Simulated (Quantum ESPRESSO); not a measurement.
**Electronic-structure run of Sr (part 2 of 2)**

The same run, continued: Sr (Fm-3m, 1 atom in the cell); Kohn-Sham DFT of a periodic cell, AM05, SG15 PBE 1.2, no spin polarisation (Quantum ESPRESSO 7.5); cutoff 925.19 eV, 8×8×8 k-mesh, fermi-dirac of 0.05 eV. The structure derives from an entry of the Crystallography Open Database.

Geometry of the input (Å; fractional positions):
```
0.0000  3.0423  3.0423
3.0423  0.0000  3.0423
3.0423  3.0423  0.0000
Sr 0.0000  0.0000  0.0000
```

What the program printed, continued
```
     iteration #  6     ecut=    68.00 Ry     beta= 0.50
     Davidson diagonalization with overlap
     ethr =  1.56E-09,  avg # of iterations =  2.0

     total energy              =     -62.13786931 Ry
     estimated scf accuracy    <          9.7E-09 Ry

     iteration #  7     ecut=    68.00 Ry     beta= 0.50
     Davidson diagonalization with overlap
     ethr =  9.75E-11,  avg # of iterations =  2.3

     total energy              =     -62.13786931 Ry
     estimated scf accuracy    <          1.6E-09 Ry

     iteration #  8     ecut=    68.00 Ry     beta= 0.50
     Davidson diagonalization with overlap
     ethr =  1.56E-11,  avg # of iterations =  2.0

     End of self-consistent calculation

          k = 0.0000 0.0000 0.0000 (  3647 PWs)   bands (ev):

   -31.6908 -13.5492 -13.5492 -13.5492   1.2340   7.2110   7.2110   7.2110
     8.6642   8.6642

          k = 0.0884 0.0884-0.0884 (  3605 PWs)   bands (ev):

   -31.6890 -13.5768 -13.5530 -13.5530   1.4780   6.8435   7.3151   7.3151
     8.5315   8.5315

          k = 0.1768 0.1768-0.1768 (  3602 PWs)   bands (ev):

   -31.6845 -13.6423 -13.5619 -13.5619   2.1578   6.1188   7.3593   7.3593
     8.6066   8.6066

          k = 0.2652 0.2652-0.2652 (  3609 PWs)   bands (ev):

   -31.6801 -13.7066 -13.5709 -13.5709   3.0961   5.3781   7.1605   7.1605
     9.2367   9.2367

          k =-0.3536-0.3536 0.3536 (  3600 PWs)   bands (ev):

   -31.6783 -13.7328 -13.5746 -13.5746   3.7455   4.8755   7.0575   7.0575
     9.6872   9.6872

          k = 0.1768 0.0000 0.0000 (  3615 PWs)   bands (ev):

   -31.6884 -13.5760 -13.5591 -13.5591   1.5588   6.7626   7.3679   7.3679
     8.1055   8.7912

          k = 0.2652 0.0884-0.0884 (  3609 PWs)   bands (ev):

   -31.6848 -13.6245 -13.5698 -13.5670   2.0940   6.2449   7.2775   7.5057
     7.9997   8.9346

          k = 0.3536 0.1768-0.1768 (  3596 PWs)   bands (ev):

   -31.6804 -13.6855 -13.5793 -13.5787   2.9649   5.6021   6.8691   7.4069
     8.6818   9.4099

          k =-0.2652-0.4419 0.4419 (  3602 PWs)   bands (ev):

   -31.6777 -13.7215 -13.5909 -13.5807   3.8604   4.9507   6.7052   7.2557
     9.4754   9.7112

          k =-0.1768-0.3536 0.3536 (  3609 PWs)   bands (ev):

   -31.6783 -13.7129 -13.5945 -13.5746   3.6023   5.1731   6.7046   7.2772
     9.1171   9.8386

          k =-0.0884-0.2652 0.2652 (  3605 PWs)   bands (ev):

   -31.6819 -13.6655 -13.5869 -13.5640   2.6512   5.8629   6.9082   7.5135
     8.2924   9.3256

          k = 0.0000-0.1768 0.1768 (  3601 PWs)   bands (ev):

   -31.6863 -13.6089 -13.5698 -13.5550   1.8688   6.4533   7.2309   7.5481
     8.0883   8.7873

          k = 0.3536 0.0000 0.0000 (  3591 PWs)   bands (ev):

   -31.6825 -13.6386 -13.5829 -13.5829   2.4552   5.9930   6.9776   7.8620
     7.8620   9.1265

          k = 0.4419 0.0884-0.0884 (  3589 PWs)   bands (ev):

   -31.6789 -13.6774 -13.5988 -13.5935   3.1684   5.6327   6.4091   8.0003
     8.4490   9.4988

          k =-0.1768-0.5303 0.5303 (  3595 PWs)   bands (ev):

   -31.6762 -13.7015 -13.6224 -13.5955   4.0801   5.1713   6.1125   7.8327
     9.0457   9.7764

          k =-0.0884-0.4419 0.4419 (  3597 PWs)   bands (ev):

   -31.6760 -13.6964 -13.6404 -13.5877   4.3983   5.0629   5.9563   7.6949
     9.1501   9.1773

          k = 0.0000-0.3536 0.3536 (  3599 PWs)   bands (ev):

   -31.6783 -13.6810 -13.6264 -13.5747   3.4850   5.6985   6.0947   7.6730
     8.4488   9.8968

          k = 0.5303 0.0000 0.0000 (  3599 PWs)   bands (ev):

   -31.6766 -13.6983 -13.6065 -13.6065   3.6208   5.4305   6.1042   8.7350
     8.7350   9.5150

          k =-0.0884-0.6187 0.6187 (  3591 PWs)   bands (ev):

   -31.6748 -13.7099 -13.6244 -13.6102   4.2138   5.2859   5.8388   8.7353
     9.1604   9.8533

          k = 0.0000-0.5303 0.5303 (  3580 PWs)   bands (ev):

   -31.6745 -13.6923 -13.6556 -13.6025   4.7821   5.0925   5.6550   8.2555
     8.6322   9.4997

          k =-0.7071 0.0000 0.0000 (  3572 PWs)   bands (ev):

   -31.6742 -13.7222 -13.6163 -13.6163   4.2469   5.2321   5.8366   9.6972
     9.9836  10.0162

          k = 0.3536 0.1768 0.0000 (  3598 PWs)   bands (ev):

   -31.6812 -13.6583 -13.5957 -13.5734   2.7299   5.8933   6.6937   7.8344
     8.0265   9.3929

          k =-0.2652-0.4419 0.6187 (  3594 PWs)   bands (ev):

   -31.6777 -13.6929 -13.6160 -13.5841   3.6386   5.4352   6.2467   7.6275
     8.7470   9.9038

          k =-0.1768-0.3536 0.5303 (  3600 PWs)   bands (ev):

   -31.6762 -13.7077 -13.6224 -13.5898   4.4024   4.8551   6.2043   7.5024
     9.1338   9.9173

          k =-0.1768-0.5303 0.7071 (  3603 PWs)   bands (ev):

   -31.6762 -13.6947 -13.6214 -13.6027   3.8786   5.4535   5.9475   8.1171
     8.8544   9.9372

          k =-0.0884-0.4419 0.6187 (  3600 PWs)   bands (ev):

   -31.6747 -13.6908 -13.6483 -13.6069   4.6814   5.1748   5.7256   7.6299
     9.1627   9.9840

          k = 0.0000-0.3536 0.5303 (  3589 PWs)   bands (ev):

   -31.6754 -13.6810 -13.6570 -13.5975   4.4916   5.4659   5.5364   7.6198
     9.1276   9.3376

          k =-0.7071 0.1768 0.0000 (  3596 PWs)   bands (ev):

   -31.6741 -13.7068 -13.6320 -13.6172   4.5272   5.2930   5.7142   8.0724
     9.9860  10.1087

          k =-0.7071 0.3536 0.0000 (  3636 PWs)   bands (ev):

   -31.6741 -13.6696 -13.6696 -13.6181   4.9430   5.4742   5.4742   7.0609
     9.9884  10.1346

     the Fermi energy is     4.8249 ev

!    total energy              =     -62.13786931 Ry
     estimated scf accuracy    <          5.8E-11 Ry
     smearing contrib. (-TS)   =      -0.00066397 Ry
     internal energy E=F+TS    =     -62.13720534 Ry

     The total energy is F=E-TS. E is the sum of the following terms:
     one-electron contribution =     -28.53179405 Ry
     hartree contribution      =      14.69365327 Ry
     xc contribution           =      -8.42520841 Ry
     ewald contribution        =     -39.87385615 Ry

     convergence has been achieved in   8 iterations

     Forces acting on atoms (cartesian axes, Ry/au):

     atom    1 type  1   force =     0.00000000    0.00000000    0.00000000

     Total force =     0.000000     Total SCF correction =     0.000000

     Computing stress (Cartesian axis) and pressure

          total   stress  (Ry/bohr**3)                   (kbar)     P=       -5.97
  -0.00004056   0.00000000   0.00000000           -5.97        0.00        0.00
   0.00000000  -0.00004056   0.00000000            0.00       -5.97        0.00
   0.00000000   0.00000000  -0.00004056            0.00        0.00       -5.97

=------------------------------------------------------------------------------=
   JOB DONE.
=------------------------------------------------------------------------------=
```

File pp_density.out
```
This program is part of the open-source Quantum ESPRESSO suite
     for quantum simulation of materials; please cite
         "P. Giannozzi et al., J. Phys.:Condens. Matter 21 395502 (2009);
         "P. Giannozzi et al., J. Phys.:Condens. Matter 29 465901 (2017);
         "P. Giannozzi et al., J. Chem. Phys. 152 154105 (2020);
          URL
     in publications or presentations arising from this work. More details at

     ./tmp/pwscf.save/

     WARNING: libxc functional with ID  120 depends
      on external parameters: check the user_guide of
      QE if you need to modify them or to check their
      default values.

     WARNING: libxc functional with ID  135 depends
      on external parameters: check the user_guide of
      QE if you need to modify them or to check their
      default values.

     IMPORTANT: XC functional enforced from input :
     Exchange-correlation= XC-000I-000I-120L-135L-000I-000I
                           (   0   0 120 135   0   0   0)
     Any further DFT definition will be discarded
     Please, verify this is what you really want

     G-vector sticks info
     --------------------
     sticks:   dense  smooth     PW     G-vecs:    dense   smooth      PW
     Sum        1237    1237    367                28763    28763    4621

     Using Slab Decomposition

     Calling punch_plot, plot_num =   0
     Writing data to file  density.dat
     Reading data from file  density.dat

     Writing data to be plotted to file density.cube
     Plot Type: 3D                     Output format: Gaussian cube

=------------------------------------------------------------------------------=
   JOB DONE.
=------------------------------------------------------------------------------=
```

File pp_potential.out
```
This program is part of the open-source Quantum ESPRESSO suite
     for quantum simulation of materials; please cite
         "P. Giannozzi et al., J. Phys.:Condens. Matter 21 395502 (2009);
         "P. Giannozzi et al., J. Phys.:Condens. Matter 29 465901 (2017);
         "P. Giannozzi et al., J. Chem. Phys. 152 154105 (2020);
          URL
     in publications or presentations arising from this work. More details at

     ./tmp/pwscf.save/

     WARNING: libxc functional with ID  120 depends
      on external parameters: check the user_guide of
      QE if you need to modify them or to check their
      default values.

     WARNING: libxc functional with ID  135 depends
      on external parameters: check the user_guide of
      QE if you need to modify them or to check their
      default values.

     IMPORTANT: XC functional enforced from input :
     Exchange-correlation= XC-000I-000I-120L-135L-000I-000I
                           (   0   0 120 135   0   0   0)
     Any further DFT definition will be discarded
     Please, verify this is what you really want

     G-vector sticks info
     --------------------
     sticks:   dense  smooth     PW     G-vecs:    dense   smooth      PW
     Sum        1237    1237    367                28763    28763    4621

     Using Slab Decomposition

     Calling punch_plot, plot_num =  11
     Writing data to file  potential.dat
     Reading data from file  potential.dat

     Writing data to be plotted to file potential.cube
     Plot Type: 3D                     Output format: Gaussian cube

=------------------------------------------------------------------------------=
   JOB DONE.
=------------------------------------------------------------------------------=
```

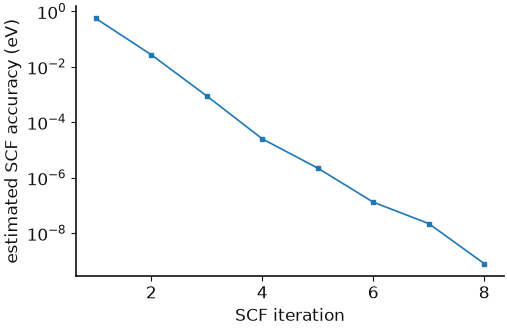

*Convergence of the self-consistent field: estimated SCF accuracy against the iteration.*

The field takes 8 iterations in all.

Time and hardware: the AM05 band structure behind this needed 57 s of wall time on one thread of Arm Neoverse V1. The host was shared with other jobs.
